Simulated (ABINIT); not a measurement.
**Single-point calculation, with input and output: Ge**

System: Ge (I4₁/amd, 2 atoms in the cell).
Method: Kohn-Sham DFT of a periodic cell, PBEsol, PseudoDojo NC SR PBEsol v0.4.1 standard, no spin polarisation (ABINIT 10.8.3).

The structure derives from a Materials Project entry.

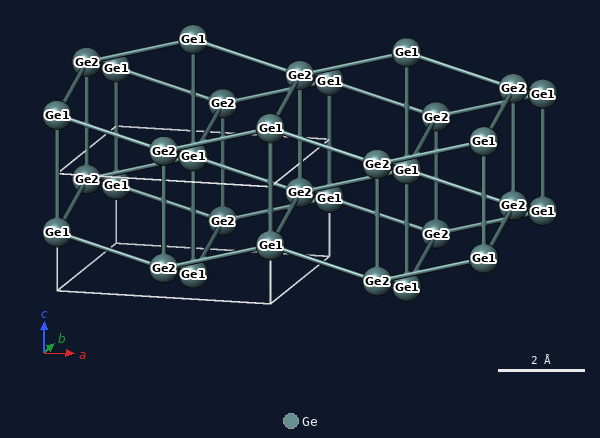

Figure 1. The input geometry (ball-and-stick view of the cell 2 times as large as that of the calculation, set on its symmetry axes, repeated 2 × 1 × 2, seen slightly off an axis; atoms are numbered from 1 in the order of the input). An atom can appear more than once, as a periodic image. Near neighbours in the periodic cell (some may lie outside the picture): Ge has 6 Ge at 2.67 to 2.79 Å.

### Results in brief

| quantity | value |
| --- | --- |
| outcome | converged |
| space group (tolerance 0.01 Å) | I4₁/amd (141) |
| electrons treated | 28 |
| free energy | −4854.2298 eV |
| Fermi energy | 5.465 eV |
| gap on the k-point mesh | none (metallic) |
| pressure | −3.05 GPa |
| largest force (length of the vector) | under 0.001 eV/Å |
| hardware | 1 thread of Intel Xeon (Granite Rapids), 128 GiB of memory available, shared host |
| wall time | 51 s |
| peak memory | 0.11 GiB |

### The input
```
pp_dirpath "./"
pseudos "Ge.upf"

acell 3.8998406021 3.8998406021 3.8998406021 Angstrom
rprim
    -0.6601525502     0.6601525502     0.3583255794
     0.6601525502    -0.6601525502     0.3583255794
     0.6601525502     0.6601525502    -0.3583255794
ntypat 1
znucl 32
natom 2
typat 1 1
xred
     0.5000000000     0.5000000000     0.0000000000
     0.2500000000     0.7500000000     0.5000000000

ecut 35.0

kptopt 1
ngkpt 8 8 8
nshiftk 1
shiftk 0.0 0.0 0.0

ixc -116133

nband 18
occopt 3
tsmear 0.05 eV

nstep 100
tolvrs 1.0e-10

iomode 3
prtwf 0
prtden 0
prteig 0
prtebands 0
enunit 2
```

Command:
```bash
abinit run.abi > log 2>&1
```

### Log
```
.Version 10.8.3 of ABINIT
 Symmetries : space group I4_1/a m d (#141); Bravais tI (body-center tetrag.)
================================================================================
 Values of the parameters that define the memory need of the present run
     intxc =       0    ionmov =       0      iscf =       7    lmnmax =       6
     lnmax =       6     mgfft =      40  mpssoang =       3    mqgrid =    3001
     natom =       2  nloc_mem =       1    nspden =       1   nspinor =       1
    nsppol =       1      nsym =      16    n1xccc =    2501    ntypat =       1
    occopt =       3   xclevel =       2
       mpw =        2492          nfft =       64000          nkpt =          59
================================================================================
================================================================================

--------------------------------------------------------------------------------
------------- Echo of variables that govern the present computation ------------
--------------------------------------------------------------------------------
 -outvars: echo values of preprocessed input variables --------
            acell      7.3696306727E+00  7.3696306727E+00  7.3696306727E+00 Bohr
              amu      7.26100000E+01
             ecut      3.50000000E+01 Hartree
           enunit           2
                       outvar_i_n : Printing only first  50 k-points.
              ixc     -116133
                       outvar_i_n : Printing only first  50 k-points.
         kptrlatt        8    0    0      0    8    0      0    0    8
          kptrlen      4.22516349E+01
            natom           2
            nband          18
            ngfft          40      40      40
             nkpt          59
            nstep         100
             nsym          16
           ntypat           1
                       prtocc : prtvol=0, do not print more k-points.
           occopt           3
           prtden           0
        prtebands           0
           prteig           0
            prtwf           0
            rprim     -6.6015255020E-01  6.6015255020E-01  3.5832557940E-01
                       6.6015255020E-01 -6.6015255020E-01  3.5832557940E-01
                       6.6015255020E-01  6.6015255020E-01 -3.5832557940E-01
          spgroup         141
           tolvrs      1.00000000E-10
           tsmear      1.83746611E-03 Hartree
            typat      1  1
                       outvars : Printing only first  50 k-points.
           xangst     -8.5082413722E-17  9.9095588627E-17  1.3974126433E+00
                       2.5744897188E+00  9.2089001175E-17  6.9870632166E-01
            xcart     -1.6078246007E-16  1.8726352279E-16  2.6407271807E+00
                       4.8650804826E+00  1.7402299143E-16  1.3203635904E+00
             xred      5.0000000000E-01  5.0000000000E-01  2.7215441573E-18
                       2.5000000000E-01  7.5000000000E-01  5.0000000000E-01
            znucl       32.00000

================================================================================

 chkinp: Checking input parameters for consistency.

================================================================================
== DATASET  1 ==================================================================

--- !DatasetInfo
iteration_state: {dtset: 1, }
dimensions: {natom: 2, nkpt: 59, mband: 18, nsppol: 1, nspinor: 1, nspden: 1, mpw: 2492, }
cutoff_energies: {ecut:  35.0, pawecutdg:  -1.0, }
electrons: {nelect:   2.80000000E+01, charge:   0.00000000E+00, occopt:   3.00000000E+00, tsmear:   1.83746611E-03, }
meta: {optdriver: 0, ionmov: 0, optcell: 0, iscf: 7, paral_kgb: 0, }
...

 Real(R)+Recip(G) space primitive vectors, cartesian coordinates (Bohr,Bohr^-1):
 R(1)= -4.8650805  4.8650805  2.6407272  G(1)=  0.0000000  0.1027732  0.1893418
 R(2)=  4.8650805 -4.8650805  2.6407272  G(2)=  0.1027732  0.0000000  0.1893418
 R(3)=  4.8650805  4.8650805 -2.6407272  G(3)=  0.1027732  0.1027732  0.0000000
 Unit cell volume ucvol=  2.5001357E+02 bohr^3
 Angles (23,13,12)=  9.73769836E+01  9.73769836E+01  1.38005201E+02 degrees

 getcut: wavevector=  0.0000  0.0000  0.0000  ngfft=  40  40  40
         ecut(hartree)=     35.000   => boxcut(ratio)=   2.03889

--- Pseudopotential description ------------------------------------------------
- pspini: atom type   1  psp file is ./Ge.upf
12 -116133 2 -1 1560                          pspcod,pspxc,lmax,lloc,mmax
     nproj     2     2     2

   1.72858076E+03                                ecore*ucvol(ha*bohr**3)
--------------------------------------------------------------------------------

================================================================================

--- !BeginCycle
iteration_state: {dtset: 1, }
solver: {iscf: 7, nstep: 100, nline: 4, wfoptalg: 0, }
tolerances: {tolvrs: 1.00E-10, }
...

     iter   Etot(hartree)      deltaE(h)  residm     vres2
 ETOT  1  -177.12017767610    -1.771E+02 9.703E-01 4.184E+01
 ETOT  2  -178.38375165512    -1.264E+00 2.368E-02 3.092E+01
 ETOT  3  -178.38900848470    -5.257E-03 6.179E-03 3.888E+00
 ETOT  4  -178.38951582656    -5.073E-04 2.147E-03 8.404E-01
 ETOT  5  -178.38965516276    -1.393E-04 8.186E-04 1.407E-03
 ETOT  6  -178.38965537985    -2.171E-07 3.185E-04 1.484E-04
 ETOT  7  -178.38965540440    -2.454E-08 1.926E-04 1.266E-06
 ETOT  8  -178.38965540461    -2.111E-10 4.487E-05 1.478E-09
 ETOT  9  -178.38965540461    -2.132E-12 6.235E-05 4.053E-11

 At SCF step    9       vres2   =  4.05E-11 < tolvrs=  1.00E-10 =>converged.

 Cartesian components of stress tensor (hartree/bohr^3)
  sigma(1 1)=  1.56167217E-04  sigma(3 2)=  0.00000000E+00
  sigma(2 2)=  1.56167217E-04  sigma(3 1)=  0.00000000E+00
  sigma(3 3)= -1.53091966E-06  sigma(2 1)=  0.00000000E+00

--- !ResultsGS
iteration_state: {dtset: 1, }
comment   : Summary of ground state results
lattice_vectors:
- [ -4.8650805,   4.8650805,   2.6407272, ]
- [  4.8650805,  -4.8650805,   2.6407272, ]
- [  4.8650805,   4.8650805,  -2.6407272, ]
lattice_lengths: [   7.36963,    7.36963,    7.36963, ]
lattice_angles: [ 97.377,  97.377, 138.005, ] # degrees, (23, 13, 12)
lattice_volume:   2.5001357E+02
convergence: {deltae: -2.132E-12, res2:  4.053E-11, residm:  6.235E-05, diffor: null, }
etotal    :  -1.78389655E+02
entropy   :   0.00000000E+00
fermie    :   2.00835593E-01
cartesian_stress_tensor: # hartree/bohr^3
- [  1.56167217E-04,   0.00000000E+00,   0.00000000E+00, ]
- [  0.00000000E+00,   1.56167217E-04,   0.00000000E+00, ]
- [  0.00000000E+00,   0.00000000E+00,  -1.53091966E-06, ]
pressure_GPa:  -3.0481E+00
xred      :
- [  5.0000E-01,   5.0000E-01,   2.7215E-18, Ge]
- [  2.5000E-01,   7.5000E-01,   5.0000E-01, Ge]
cartesian_forces: # hartree/bohr
- [  1.31744888E-28,   2.03900550E-28,   6.57203063E-30, ]
- [ -1.31744888E-28,  -2.03900550E-28,  -6.57203063E-30, ]
force_length_stats: {min:   2.42848392E-28, max:   2.42848392E-28, mean:   2.42848392E-28, }
...

 Integrated electronic density in atomic spheres:
 ------------------------------------------------
 Atom  Sphere_radius  Integrated_density
    1        2.00000         11.48642332
    2        2.00000         11.48642332
================================================================================

 ----iterations are completed or convergence reached----

 Mean square residual over all n,k,spin=   18.549E-08; max=  62.350E-06
 reduced coordinates (array xred) for    2 atoms
       0.500000000000      0.500000000000      0.000000000000
       0.250000000000      0.750000000000      0.500000000000
 rms dE/dt=  1.0845E-27; max dE/dt=  8.0779E-28; dE/dt below (all hartree)
    1      -0.000000000000      0.000000000000     -0.000000000000
    2       0.000000000000     -0.000000000000      0.000000000000

 cartesian coordinates (angstrom) at end:
    1     -0.00000000000000     0.00000000000000     1.39741264331513
    2      2.57448971884982     0.00000000000000     0.69870632165756

 cartesian forces (hartree/bohr) at end:
    1      0.00000000000000     0.00000000000000     0.00000000000000
    2     -0.00000000000000    -0.00000000000000    -0.00000000000000
 frms,max,avg= 1.4020858E-28 2.0390055E-28   0.000E+00  0.000E+00  0.000E+00 h/b

 cartesian forces (eV/Angstrom) at end:
    1      0.00000000000000     0.00000000000000     0.00000000000000
    2     -0.00000000000000    -0.00000000000000    -0.00000000000000
 frms,max,avg= 7.2098153E-27 1.0484988E-26   0.000E+00  0.000E+00  0.000E+00 e/A
 length scales=  7.369630672664  7.369630672664  7.369630672664 bohr
              =  3.899840602100  3.899840602100  3.899840602100 angstroms
 Fermi (or HOMO) energy (hartree) =   0.20084   Average Vxc (hartree)=  -0.42688
 Eigenvalues (hartree) for nkpt=  59  k points:
 kpt#   1, nband= 18, wtk=  0.00195, kpt=  0.0000  0.0000  0.0000 (reduced coord)
  -0.70758   -0.70549   -0.70489   -0.70430   -0.70059   -0.70059   -0.70037   -0.70037
  -0.69848   -0.69593   -0.28674    0.05299    0.11659    0.11659    0.32131    0.48164
   0.48164    0.50198
      occupation numbers for kpt#   1
   2.00000    2.00000    2.00000    2.00000    2.00000    2.00000    2.00000    2.00000
   2.00000    2.00000    2.00000    2.00000    2.00000    2.00000    0.00000    0.00000
   0.00000    0.00000
 prteigrs : prtvol=0 or 1, do not print more k-points.

 Fermi (or HOMO) energy (eV) =   5.46501   Average Vxc (eV)= -11.61599
 Eigenvalues (   eV  ) for nkpt=  59  k points:
 kpt#   1, nband= 18, wtk=  0.00195, kpt=  0.0000  0.0000  0.0000 (reduced coord)
 -19.25413  -19.19742  -19.18097  -19.16501  -19.06397  -19.06397  -19.05804  -19.05804
 -19.00665  -18.93728   -7.80257    1.44185    3.17263    3.17263    8.74321   13.10605
  13.10606   13.65950
 prteigrs : prtvol=0 or 1, do not print more k-points.

--- !EnergyTerms
iteration_state     : {dtset: 1, }
comment             : Components of total free energy in Hartree
kinetic             :  1.34050386837711E+02
hartree             :  4.50435924341968E+01
xc                  : -4.31906561263734E+01
Ewald energy        : -1.12041434476547E+02
psp_core            :  6.91394767904317E+00
local_psp           : -1.14737565902988E+02
non_local_psp       : -9.44276633563961E+01
internal            : -1.78389392911353E+02
'-kT*entropy'       : -2.62493257640673E-04
total_energy        : -1.78389655404611E+02
total_energy_eV     : -4.85422981550233E+03
band_energy         : -1.40061389274656E+01
...

 Cartesian components of stress tensor (hartree/bohr^3)
  sigma(1 1)=  1.56167217E-04  sigma(3 2)=  0.00000000E+00
  sigma(2 2)=  1.56167217E-04  sigma(3 1)=  0.00000000E+00
  sigma(3 3)= -1.53091966E-06  sigma(2 1)=  0.00000000E+00

-Cartesian components of stress tensor (GPa)         [Pressure= -3.0481E+00 GPa]
- sigma(1 1)=  4.59459816E+00  sigma(3 2)=  0.00000000E+00
- sigma(2 2)=  4.59459816E+00  sigma(3 1)=  0.00000000E+00
- sigma(3 3)= -4.50412113E-02  sigma(2 1)=  0.00000000E+00

== END DATASET(S) ==============================================================
================================================================================

 -outvars: echo values of variables after computation  --------
            acell      7.3696306727E+00  7.3696306727E+00  7.3696306727E+00 Bohr
           etotal     -1.7838965540E+02
            fcart      1.3174488845E-28  2.0390055044E-28  6.5720306291E-30
                      -1.3174488845E-28 -2.0390055044E-28 -6.5720306291E-30
            rprim     -6.6015255020E-01  6.6015255020E-01  3.5832557940E-01
                       6.6015255020E-01 -6.6015255020E-01  3.5832557940E-01
                       6.6015255020E-01  6.6015255020E-01 -3.5832557940E-01
           strten      1.5616721739E-04  1.5616721739E-04 -1.5309196555E-06
                       0.0000000000E+00  0.0000000000E+00  0.0000000000E+00
           xangst     -8.5082413722E-17  9.9095588627E-17  1.3974126433E+00
                       2.5744897188E+00  9.2089001175E-17  6.9870632166E-01
             xred      5.0000000000E-01  5.0000000000E-01  2.7215441573E-18
                       2.5000000000E-01  7.5000000000E-01  5.0000000000E-01
 Calculation completed.
```
